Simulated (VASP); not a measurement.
The VASP input:

POSCAR:
```
In2Pt
1.0
    0.0000000000      3.2383941488      3.2383941488
    3.2383941488      0.0000000000      3.2383941488
    3.2383941488      3.2383941488      0.0000000000
In Pt
2 1
Direct
    0.2500000000      0.2500000000      0.2500000000
    0.7500000000      0.7500000000      0.7500000000
    0.0000000000      0.0000000000      0.0000000000
```

INCAR.step1:
```
SYSTEM = In2Pt
PREC = Accurate
ENCUT = 520
EDIFF = 1E-7
ISMEAR = 0
SIGMA = 0.1
LREAL = .FALSE.
LASPH = .TRUE.
NELM = 100
ALGO = Fast
ISIF = 2
LWAVE = .FALSE.
LCHARG = .TRUE.
LMAXMIX = 4
GGA = PE
NBANDS = 25
```

KPOINTS.step1:
```
regular mesh
0
G
  12 12 12
  0 0 0
```

INCAR.step2:
```
SYSTEM = In2Pt
PREC = Accurate
ENCUT = 520
EDIFF = 1E-7
ISMEAR = -5
SIGMA = 0.1
LREAL = .FALSE.
LASPH = .TRUE.
NELM = 100
ALGO = Fast
ISIF = 2
LWAVE = .FALSE.
LCHARG = .FALSE.
LMAXMIX = 4
GGA = PE
LORBIT = 11
NEDOS = 2001
ICHARG = 11
```

KPOINTS.step2:
```
regular mesh
0
G
  18 18 18
  0 0 0
```

System: fluorite-type PtIn2, space group Fm-3m (No. 225), 3 atoms in the primitive cell.

VASP 6.6.1; PBE, VASP PAW PBE potentials, release 64 (In_d, Pt), no spin polarisation, no spin-orbit coupling, 12×12×12 k mesh in the self-consistent step, 520 eV cutoff, Gaussian smearing of 0.1 eV.

What does the calculation give for the electronic structure?

It is a metal. The density of states at the Fermi level is about 1.2 per eV and cell (mean within 0.25 eV), or 0.41 per atom. By projected weight, the states within 0.3 eV of the Fermi level are Pt (54 %) and In (46 %). The tallest peak in the window is at −2.8 eV; by projected weight it is Pt almost alone (inside the spheres).

The density of states was taken on a 18×18×18 mesh with the tetrahedron method. Spin-orbit coupling is left out, which matters for Pt and In. The cell was derived from a database entry in an earlier step, so it needn't be the measured one.

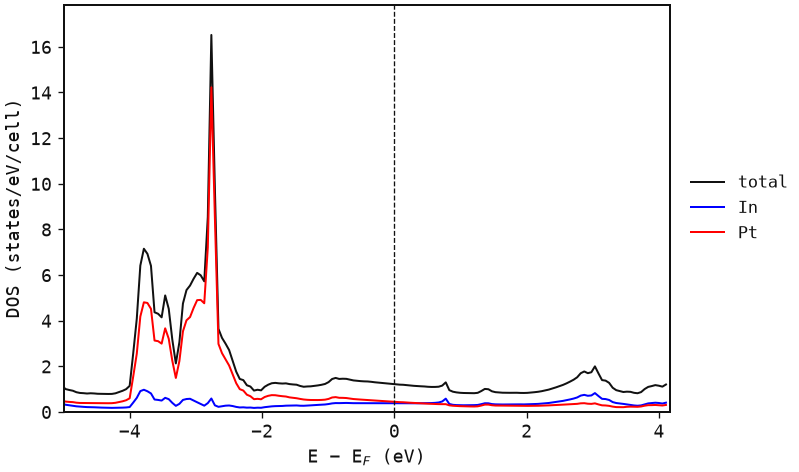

Density of states. Energies are counted from the Fermi level. The partial curves are projected inside the PAW spheres; the rest of the total lies in parts that aren't drawn and between the spheres.

Time and hardware: the VASP run behind this (3 atoms in its input) took 4.9 min of wall time on one MPI rank of Intel Xeon Platinum 8488C (Sapphire Rapids). Command: `mpirun -np 1 vasp_std > vasp.out`. The host was shared with other jobs, which can slow a run.
